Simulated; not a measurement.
Consider Cs2HfF6.

Space group P-3m1; not relaxed (largest force 0.6 eV/Å).

Input

```
crystal:
  lattice:
    - [6.39, 0.0, 0.0]
    - [-3.195, 5.5339023302, 0.0]
    - [0.0, 0.0, 5.0]
  atoms:
    - { symbol: Cs, position: [0.3333333333, 0.6666666667, 0.692] }
    - { symbol: Cs, position: [0.6666666667, 0.3333333333, 0.308] }
    - { symbol: Hf, position: [0.0, 0.0, 0.0] }
    - { symbol: F, position: [0.16, 0.84, 0.198] }
    - { symbol: F, position: [0.16, 0.32, 0.198] }
    - { symbol: F, position: [0.68, 0.84, 0.198] }
    - { symbol: F, position: [0.84, 0.16, 0.802] }
    - { symbol: F, position: [0.32, 0.16, 0.802] }
    - { symbol: F, position: [0.84, 0.68, 0.802] }
basis:
  ecutwfc: 420
  fft_grid_basis: typed
kpoints:
  mp_grid: { grid: [6, 6, 6] }
hamiltonian:
  xc: pbe
  pseudopotentials: { kind: paw }
scf:
  occupations: { method: gaussian, width: 0.05 }
output:
  forces: true
  stress: true
  eigenvalues: true
  bader: true
  write_density: true
  volumetric_format: npy
  elf: true
```

Command:

```sh
dft run input.yaml --threads 1 --pin off --max-ram 3072MiB --backend cpu --events-out ev --progress --plain --runs-dir out
```

The picture shows the conventional cell (a = 6.39 Å, b = 6.39 Å, c = 5.00 Å, α = 90.00°, β = 90.00°, γ = 120.00°).

Method: DFT PBE, scalar-relativistic, plane waves, PAW.

**What will a map of ρ − Σ ρ(atoms) show?**

F–Hf (2.03 Å): Δρ is +0.04 e/Å³ at the midpoint (inside or at the edge of a masked core, so read it with care). Cs–F (3.13 Å): Δρ is −0.007 e/Å³ at the midpoint, so little or no bond charge builds up halfway. Over the whole cell, outside the masked cores, the largest gain, 0.22 e/Å³, lies 0.7 Å from a fluorine nucleus, and the largest loss lies at the edge of the masked core of Hf. In all about 0.22 e an atom is rearranged against the free atoms. Bader charges: Cs +0.93, Hf +2.80 and F −0.77 e.

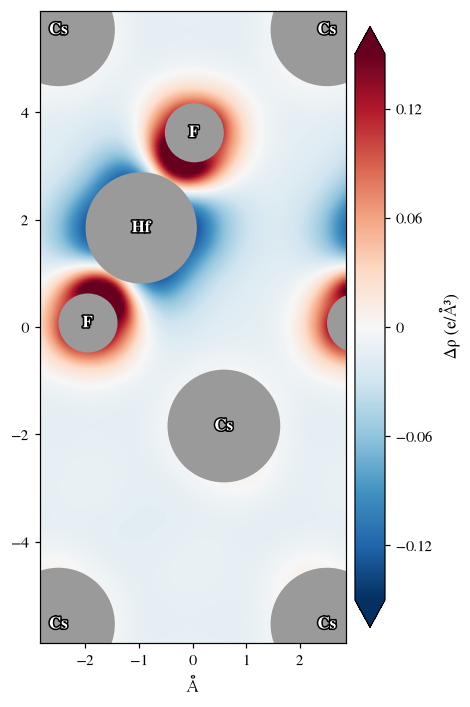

Computed deformation density: a map on the (110) plane of the conventional cell, with grey discs over the atomic cores.

Cores are masked to 1.0 Å (Cs), 1.0 Å (Hf) and 0.6 Å (F).

Core electrons are frozen (PAW), so the fields are smoothed inside the atomic spheres.

Cost of the run: 2 min on 1 thread of Arm Neoverse N1, on a shared host, peak memory 0.55 GiB.
